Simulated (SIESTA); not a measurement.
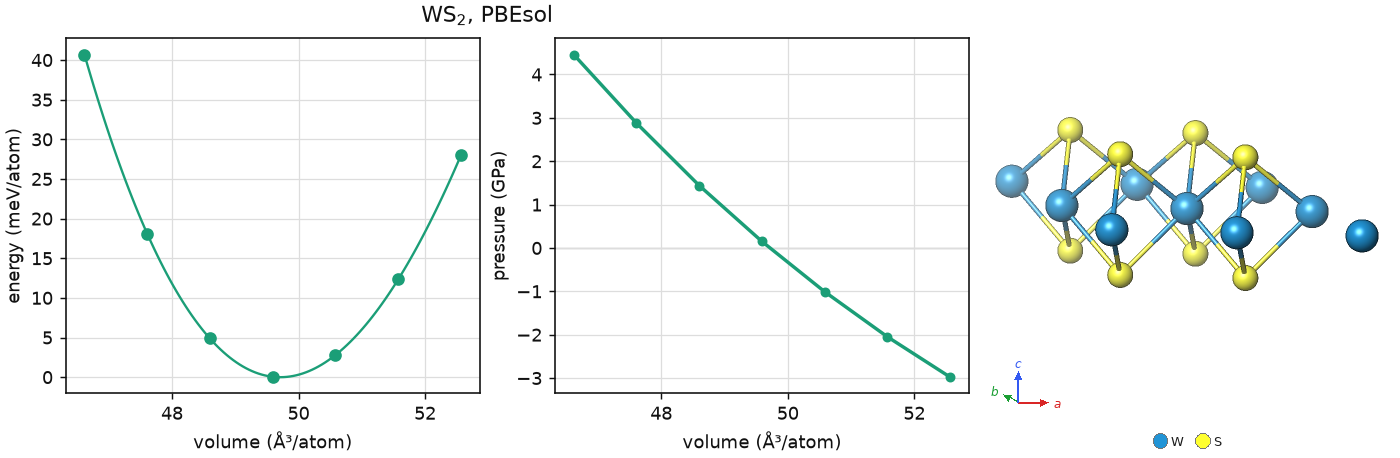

Method: DFT in numerical atomic orbitals with pseudopotentials, no spin polarisation; energies at scaled volumes of the given cell, shape and fractions fixed, counted from the fit's minimum, third-order Birch-Murnaghan fit (SIESTA 5.4.2). Level: PBEsol.

| setting | value |
| --- | --- |
| k mesh | 10×10×2 |
| occupations | Fermi–Dirac |
| smearing width | 0.05 eV |
| potentials | PseudoDojo 0.4 standard, converted to PSML, two zetas on semicore shells |
| program settings | basis DZP, mesh cutoff 800 Ry |

Cell as given: a = 3.184 Å, b = 3.184 Å, c = 16.951 Å, α = 90.00°, β = 90.00°, γ = 120.00°; 3 atoms.

Energy and pressure against volume for WS₂, space group P-6m2 (No. 187). The slab (repeated in the plane, vacuum cut away) is drawn beside the plot.

A third-order Birch–Murnaghan fit gives V0 = 49.71 Å³/atom, B0 = 60.4 GPa and B′ = 4.3. The energy is 40.69 meV/atom at volume 46.62 Å³/atom and 27.98 meV/atom at 52.57 Å³/atom; the lowest computed point is at volume 49.59 Å³/atom (0.05 meV/atom), and no other minimum shows. The pressure falls from 4.46 GPa at volume 46.62 Å³/atom to −2.98 GPa at 52.57 Å³/atom, and changes sign near 49.72 Å³/atom.

Caveats: mulliken charges mean little with such far-reaching orbitals; short basis over semicore shells; the atomic fractions, and in a volume scan the shape, are frozen while scaling, which makes layered, chain and framework solids too stiff.

Cost: a run of the PBEsol equation of state behind this (3 atoms in its input) took 3.8 min of wall time on one thread of Arm Neoverse V2. The host was shared with other jobs, which can slow a run.
